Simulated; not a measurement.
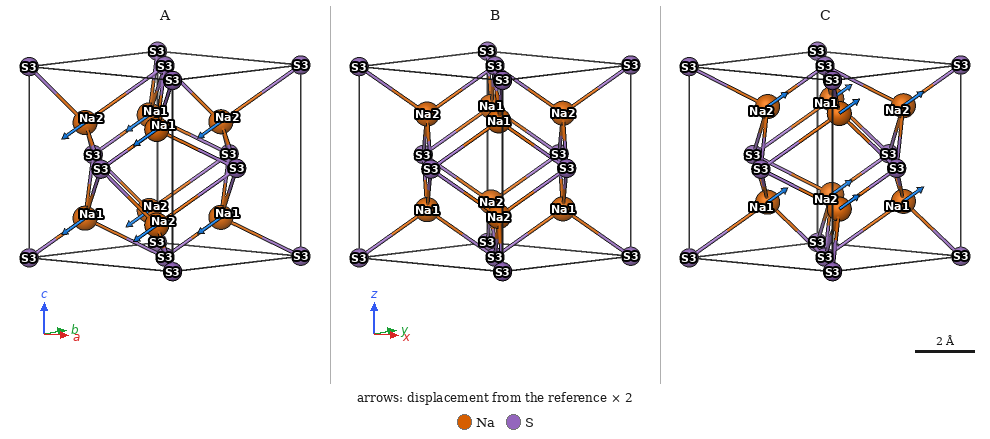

Energy scan for crystalline Na2S (Fm-3m), in which the whole Na sublattice is shifted rigidly, along Cartesian [1 1 1], all else fixed. A ball-and-stick model of the conventional cell (4 times the calculation's cell), seen from a free direction. Blue arrows: displacements from the reference. Lengths and directions refer to the drawn axes.

All numbers below come from DFT PBEsol, scalar-relativistic, plane waves, PAW. Settings: plane-wave cutoff 420 eV; k-point mesh 8 × 8 × 8; occupations gaussian; smearing width 0.05 eV; no spin polarisation. Energies (free energies at the smearing named) are counted from the cell as listed in its source, which wasn't relaxed.

**Rank the frames from lowest to highest energy.**

Lowest first: B (the displacement 0.00 Å, 0 meV/cell), C (the displacement 0.4375 Å, 324 meV/cell), A (the displacement −0.50 Å, 448 meV/cell). Over the whole scan: of the computed points the lowest is at the displacement 0.00 Å, 0 meV/cell. The end points stand at 448 meV/cell (−0.50 Å) and 448 meV/cell (0.50 Å). A fit over the points gives a curvature at zero of about 2.8 eV/Å² per cell. The well is symmetric. At the highest point the shortest interatomic distance is 2.33 Å, against 2.83 Å in the reference. The distortion takes the space group from Fm-3m to R3m.

Run times: 9 of the runs behind this (PBEsol single point; inputs of 3 atoms) took 2.1 to 7.3 s of wall time each (median 5 s), on one thread of Arm Neoverse V2. Launch command: `dft run input.yaml --threads 1 --pin off --max-ram 2560MiB --backend cpu --events-out ev --progress --plain --runs-dir out`. The hosts were shared, and the program was a development build.
